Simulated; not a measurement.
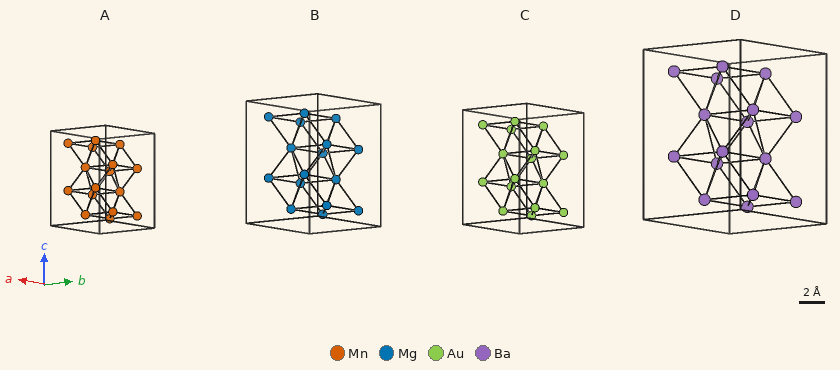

One structure type (space group P6_3/mmc for the parent) with different elements on its sites, each relaxed in cell and atoms to zero pressure (within 0.1 GPa). A ball-and-stick model of the cell of the calculation, repeated to show the pattern, seen from a free direction.

Theory: DFT PBEsol, scalar-relativistic, plane waves, PAW. Set-up: plane-wave cutoff 420 eV; occupations gaussian; smearing width 0.1 eV; no spin polarisation. The k-mesh is chosen for each cell (18×18×10, 18×18×8, 12×12×6).

Give the formulas, and rank the crystals by volume per atom, smallest first.

Answer. A = Mn (10.3 Å³), C = Au (17.0 Å³), B = Mg (22.5 Å³), D = Ba (57.8 Å³).

Which have a band gap?

Answer. Mn: metallic; Mg: metallic; Au: metallic; Ba: metallic.

Limits of the set-up: an element that often carries a moment was run without spin polarisation.

Run times: 4 of the runs behind this (PBEsol cell relaxation; inputs of 2 atoms) needed 13 to 60 s of wall time each, on one thread of AMD EPYC 7R43 (Zen 3). The hosts were shared with other jobs. The program was a development build.
